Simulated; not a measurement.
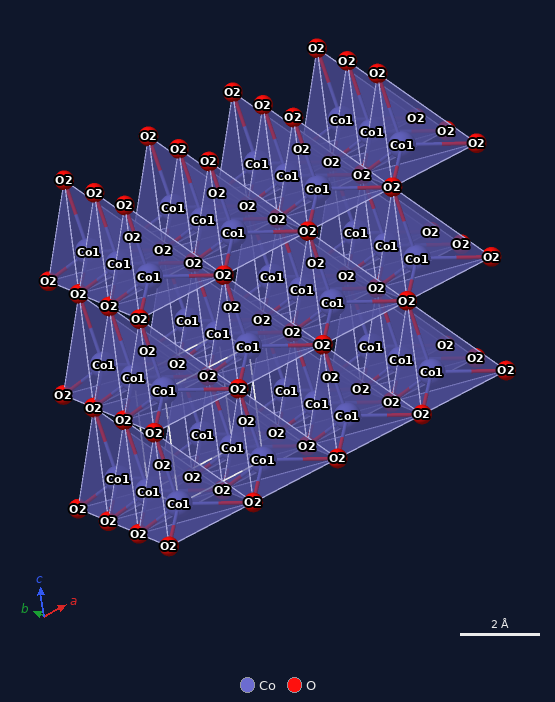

**Figure 1.** The structure as given in the input (polyhedral view of the cell of the calculation, repeated 3 × 2 × 2, seen slightly off an axis; polyhedra are completed across the faces of the cell; atoms are numbered from 1 in the order of the input). An atom can appear more than once, as a periodic image.

**CoO: one change and its effect**

System: CoO (R3m, 2 atoms in the cell).
Method of the first run: Kohn-Sham DFT of a periodic cell, PBEsol, all-electron LAPW, scalar-relativistic, spin-polarised.

The structure derives from a Materials Project entry. Text and figures count atoms from 1; the logs count them from 0 in places.

### Input file, the first run
```yaml
crystal:
  lattice:
    - [1.6022198417, 0.9250420569, 2.5664708903]
    - [-1.6022198417, 0.9250420569, 2.5664708903]
    - [0.0, -1.8500841138, 2.5664708903]
  atoms:
    - { symbol: Co, position: [0.99897832, 0.99897832, 0.99897832], spin: 2.0 }
    - { symbol: O, position: [0.75102103, 0.75102103, 0.75102103] }
kpoints:
  mp_grid: { grid: [7, 7, 7] }
scf:
  occupations: { method: fermi_dirac, width: 0.05 }
hamiltonian:
  xc: pbesol
  pseudopotentials: { kind: all_electron, lapw: { basis_error: 0.001 } }
magnetization:
  spin_polarized: true
output:
  forces: true
  stress: true
relax:
  f_tol: 0.005
  max_steps: 60
  cell: {}
```

Command:
```bash
dft run input.yaml --threads 2 --pin off --max-ram 6144MiB --backend cpu --events-out ev --progress --plain --runs-dir out
```

Hardware: 2 threads of Arm Neoverse V1, 24 GiB of memory available, shared host.

### Output, shortened to warnings, some set-up lines, iterations and results (the first run)
```
Basis set: ecut = 485.68633647872446 eV, 537 PW (Γ), exchange–correlation at level 2
Symmetry: 6 space group operations
k-points: 44 of 343 (time reversal used)
Initial density: superposition of atomic densities (chi_scale 0.1, normalization cell, long waves kept (reshape's long-wave potential 0.00 eV rms))
[...]
SCF iter   1: F=—  HF=-39925.383347 eV  |F-HF|=—  |Δ(HF+E_count)|=         —  Δρ=5.04e-2 (↑5.04e-2 ↓3.79e-2)  dr2=1.88e0  dr2_m=5.54e-2  M=2.343 μB ∫|m|=2.343 μB  β_m=0.30  …
SCF iter   2: F=—  HF=-39924.927746 eV  |F-HF|=—  |Δ(HF+E_count)|=   4.56e-1  Δρ=2.83e-2 (↑2.83e-2 ↓1.81e-2)  dr2=5.29e-1  dr2_m=2.59e-2  M=2.317 μB ∫|m|=2.317 μB  β_m=0.41  …
SCF iter   3: F=—  HF=-39924.893773 eV  |F-HF|=—  |Δ(HF+E_count)|=   3.40e-2  Δρ=1.21e-2 (↑1.21e-2 ↓9.46e-3)  dr2=8.11e-2  dr2_m=1.02e-2  M=2.365 μB ∫|m|=2.367 μB  β_m=0.56  …
SCF iter   4: F=—  HF=-39924.958320 eV  |F-HF|=—  |Δ(HF+E_count)|=         —  Δρ=1.65e-2 (↑1.65e-2 ↓1.14e-2)  dr2=1.28e-2  dr2_m=3.96e-2  M=2.703 μB ∫|m|=2.707 μB  β_m=0.56  …
SCF iter   5: F=—  HF=-39924.946088 eV  |F-HF|=—  |Δ(HF+E_count)|=   1.22e-2  Δρ=1.16e-2 (↑7.09e-3 ↓1.16e-2)  dr2=1.65e-2  dr2_m=1.59e-2  M=2.765 μB ∫|m|=2.769 μB  β_m=0.72  …
[... 64 lines ...]
SCF iter   1: F=—  HF=-39924.987383 eV  |F-HF|=—  |Δ(HF+E_count)|=         —  Δρ=1.66e-5 (↑1.66e-5 ↓1.48e-5)  dr2=8.11e-9  dr2_m=9.55e-10  M=2.086 μB ∫|m|=2.096 μB  β_m=0.65  …
SCF iter   2: F=—  HF=-39924.987384 eV  |F-HF|=—  |Δ(HF+E_count)|=   1.12e-6  Δρ=5.95e-6 (↑5.95e-6 ↓5.39e-6)  dr2=1.88e-9  dr2_m=1.58e-10  M=2.086 μB ∫|m|=2.096 μB  β_m=0.40  …
SCF iter   3: F=-39924.987385 eV  HF=-39924.987384 eV  |F-HF|=1.25e-7  |Δ(HF+E_count)|=   2.56e-8  Δρ=5.23e-6 (↑5.23e-6 ↓4.72e-6)  dr2=4.38e-10  dr2_m=1.30e-10  M=2.086 μB …
SCF 8 converged in 3 iterations: F = -39924.987385 eV  dr2 = 4.38e-10
relax step   8: F+E_penalty+E_count = -39924.98738462 eV  Δ(F+E_penalty+E_count) = -7.392e-6 eV  max|allowed force component| = 3.083e-4 eV/Å  Δτ_max = 0.0000 Å  P = -0.005 …
basis re-selected at this cell: Δ(F+E_penalty+E_count) = -7.392e-6 eV, ΔP = -0.001 GPa vs the last step (what re-selecting the basis moved, after the strain that the cell walked since its last selection, with what the two solves' SCF thresholds leave and, on support functions, any second-order …
SCF converged after 3 iterations
Magnetization: 2.0861 μB (13.5431 up, 11.4569 down)
Absolute magnetization: 2.0957 μB (∫|ρ↑−ρ↓|)
Spin contamination: 0.0154 ħ² per cell (⟨S²⟩ above its minimum at these occupations)
Per-site moments (μB) at R_I (Å): [(1.7923334509986066, 0.98936816765344), (0.19969898700241107, 0.8067881765466994)]
Free energy (F): -39924.987385 eV
Harris-Foulkes:  -39924.987384 eV  (|F-HF|=1.25e-7)
Internal energy: -39924.970761 eV  (E = F + TS)
E sigma→0 (E₀):  -39924.979073 eV
Entropy (-TS):   -0.016623 eV (-8.312 meV/atom)
Fermi energy:    12.699195 eV
--- Per-component energies (eV) ---
  E_band       = -1319.859417
  E_kinetic    = 40479.936589
  E_xc         = -1816.144550
  E_electrostatic = -78588.762801  (all electrons and nuclei)
  E_smearing   = -0.016623  (= −TS)
  E_closure    = 0.000000  (closes the sum)
  E_atoms      = -39909.458948  (free atoms, spherical and without spin; not in F)
  Σ components = -39924.987385   (vs F -39924.987385, Δ=0.00e0)
  Basis errors (estimates in eV, not in F): energy 4.8e-4 per atom: plane waves 4.3e-4 (2.6e-4 summed), levels above the bands 2.7e-115, relativity 4.9e-8, radial functions 4.7e-5, core shells 1.0e-6; eigenvalues (radial functions only) 8.0e-6; not estimated: angular momenta, meshes, grids; target …
--- Forces (eV/Å), atoms counted from 1 ---
  atom   1  Co    -0.00000000    -0.00000000    -0.00031270
  atom   2  O      0.00000000     0.00000000     0.00030390
  max |Σ_I F_I| component: 8.80e-6 eV/Å
--- Stress (GPa, compression-positive) ---
       -0.008421       0.000000       0.000000
        0.000000      -0.008421      -0.000000
        0.000000      -0.000000       0.000706
  P = ⅓ Tr σ = -0.0054 GPa (-0.054 kbar)
--- Relaxed structure (7 steps of the walk, 7 accepted, 1 SCFs on fresh bases) ---
  F+E_penalty+E_count = -39924.98738462 eV   max|allowed force component| = 3.083e-4 eV/Å   (the final SCF, on the basis selected at the relaxed cell)
  cell:  # Å, volume = 20.8250 Å³
    - [1.5441504435048237, 0.89151567422679, 2.5212454278620187]
[...]
```

The second run used a changed input.

### The two runs side by side

```csv
quantity,the first run,the second run
outcome,converged,converged
free energy per atom (eV),−19962.4937,−19962.6432
"energy per atom, smearing taken to zero (eV)",−19962.4895,−19962.6393
net moment of the cell (μB),2.09,2.00
absolute moment of the cell (μB),2.10,2.01
pressure (GPa),−0.01,0.00
volume per atom (Å³),10.41,10.26
largest force (eV/Å),0.000,0.000
SCF iterations,58,63
irreducible k-points,44,44
wall time (shared host),1.9 min,2.3 min
```

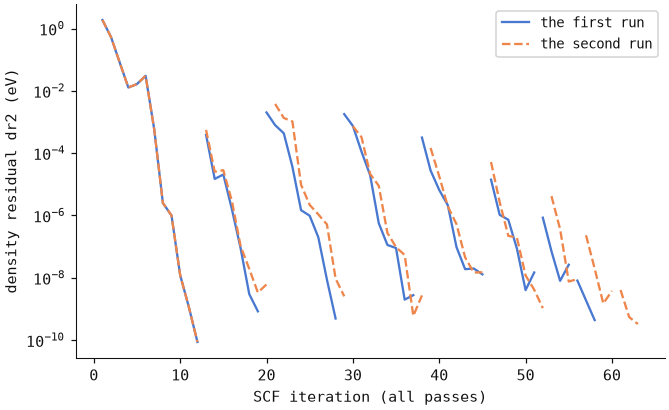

**Figure 2.** Convergence of the two runs: density residual dr2 against the SCF iteration. A break in a curve parts two SCF passes. The first run takes 58 iterations in all, and the second run takes 63.

Which change of the input explains these differences?

The change (lines with − go, lines with + come):
```diff
+  dispersion: d4
```

The total energies belong to different models, so their difference says nothing on which is more stable or more accurate. The net moment of the cell goes from 2.09 to 2.00 μB. The volume per atom goes from 10.41 to 10.26 Å³. The SCF takes 63 iterations over all geometry steps against 58.

### Output, shortened to warnings, some set-up lines, iterations and results (the second run)
```
Basis set: ecut = 485.68633647872446 eV, 537 PW (Γ), exchange–correlation at level 2
Symmetry: 6 space group operations
k-points: 44 of 343 (time reversal used)
Initial density: superposition of atomic densities (chi_scale 0.1, normalization cell, long waves kept (reshape's long-wave potential 0.00 eV rms))
[...]
SCF iter   1: F=—  HF=-39925.656510 eV  |F-HF|=—  |Δ(HF+E_count)|=         —  Δρ=5.04e-2 (↑5.04e-2 ↓3.79e-2)  dr2=1.88e0  dr2_m=5.54e-2  M=2.343 μB ∫|m|=2.343 μB  β_m=0.30  …
SCF iter   2: F=—  HF=-39925.200909 eV  |F-HF|=—  |Δ(HF+E_count)|=   4.56e-1  Δρ=2.83e-2 (↑2.83e-2 ↓1.81e-2)  dr2=5.29e-1  dr2_m=2.59e-2  M=2.317 μB ∫|m|=2.317 μB  β_m=0.41  …
SCF iter   3: F=—  HF=-39925.166936 eV  |F-HF|=—  |Δ(HF+E_count)|=   3.40e-2  Δρ=1.21e-2 (↑1.21e-2 ↓9.46e-3)  dr2=8.11e-2  dr2_m=1.02e-2  M=2.365 μB ∫|m|=2.367 μB  β_m=0.56  …
SCF iter   4: F=—  HF=-39925.231483 eV  |F-HF|=—  |Δ(HF+E_count)|=         —  Δρ=1.65e-2 (↑1.65e-2 ↓1.14e-2)  dr2=1.28e-2  dr2_m=3.96e-2  M=2.703 μB ∫|m|=2.707 μB  β_m=0.56  …
SCF iter   5: F=—  HF=-39925.219251 eV  |F-HF|=—  |Δ(HF+E_count)|=   1.22e-2  Δρ=1.16e-2 (↑7.09e-3 ↓1.16e-2)  dr2=1.65e-2  dr2_m=1.59e-2  M=2.765 μB ∫|m|=2.769 μB  β_m=0.72  …
[... 71 lines ...]
SCF iter   1: F=—  HF=-39925.286388 eV  |F-HF|=—  |Δ(HF+E_count)|=         —  Δρ=1.64e-5 (↑1.64e-5 ↓1.47e-5)  dr2=4.04e-9  dr2_m=2.34e-10  M=2.001 μB ∫|m|=2.011 μB  β_m=0.65  …
SCF iter   2: F=—  HF=-39925.286389 eV  |F-HF|=—  |Δ(HF+E_count)|=   1.09e-6  Δρ=5.75e-6 (↑5.75e-6 ↓5.18e-6)  dr2=5.45e-10  dr2_m=4.16e-11  M=2.001 μB ∫|m|=2.011 μB  β_m=0.50 …
SCF iter   3: F=-39925.286389 eV  HF=-39925.286389 eV  |F-HF|=3.77e-8  |Δ(HF+E_count)|=   1.11e-7  Δρ=3.00e-6 (↑3.00e-6 ↓2.78e-6)  dr2=3.28e-10  dr2_m=1.74e-11  M=2.001 μB …
SCF 9 converged in 3 iterations: F = -39925.286389 eV  dr2 = 3.28e-10
relax step   9: F+E_penalty+E_count = -39925.28638934 eV  Δ(F+E_penalty+E_count) = -7.302e-6 eV  max|allowed force component| = 7.666e-5 eV/Å  Δτ_max = 0.0000 Å  P = -0.000 …
basis re-selected at this cell: Δ(F+E_penalty+E_count) = -7.302e-6 eV, ΔP = +0.000 GPa vs the last step (what re-selecting the basis moved, after the strain that the cell walked since its last selection, with what the two solves' SCF thresholds leave and, on support functions, any second-order …
SCF converged after 3 iterations
Magnetization: 2.0007 μB (13.5003 up, 11.4997 down)
Absolute magnetization: 2.0114 μB (∫|ρ↑−ρ↓|)
Spin contamination: 0.0152 ħ² per cell (⟨S²⟩ above its minimum at these occupations)
Per-site moments (μB) at R_I (Å): [(1.7214466729957554, 0.9844123690275224), (0.1894694203940679, 0.802746930964461)]
Free energy (F): -39925.286389 eV
Harris-Foulkes:  -39925.286389 eV  (|F-HF|=3.77e-8)
Internal energy: -39925.270718 eV  (E = F + TS)
E sigma→0 (E₀):  -39925.278553 eV
Entropy (-TS):   -0.015672 eV (-7.836 meV/atom)
Fermi energy:    12.993578 eV
--- Per-component energies (eV) ---
  E_band       = -1314.000394
  E_kinetic    = 40480.727211
  E_xc         = -1816.318741
  E_electrostatic = -78589.378172  (all electrons and nuclei)
  E_disp       = -0.301016  (pairwise vdW)
  E_smearing   = -0.015672  (= −TS)
  E_closure    = 0.000000  (closes the sum)
  E_atoms      = -39909.458948  (free atoms, spherical and without spin; not in F)
  Σ components = -39925.286389   (vs F -39925.286389, Δ=0.00e0)
  Basis errors (estimates in eV, not in F): energy 4.8e-4 per atom: plane waves 4.3e-4 (2.6e-4 summed), levels above the bands 2.4e-116, relativity 4.7e-8, radial functions 4.5e-5, core shells 1.2e-6; eigenvalues (radial functions only) 8.2e-6; not estimated: angular momenta, meshes, grids; target …
--- Forces (eV/Å), atoms counted from 1 ---
  atom   1  Co     0.00000000    -0.00000000     0.00007401
  atom   2  O      0.00000000     0.00000000    -0.00007931
  max |Σ_I F_I| component: 5.30e-6 eV/Å
--- Stress (GPa, compression-positive) ---
       -0.004901       0.000000       0.000000
        0.000000      -0.004901      -0.000000
        0.000000      -0.000000       0.009648
  P = ⅓ Tr σ = -0.0001 GPa (-0.001 kbar)
--- Relaxed structure (8 steps of the walk, 8 accepted, 1 SCFs on fresh bases) ---
  F+E_penalty+E_count = -39925.28638934 eV   max|allowed force component| = 7.666e-5 eV/Å   (the final SCF, on the basis selected at the relaxed cell)
  cell:  # Å, volume = 20.5136 Å³
[...]
```

For both runs: Points of doubt noted for this run: coarse mesh for a metal.
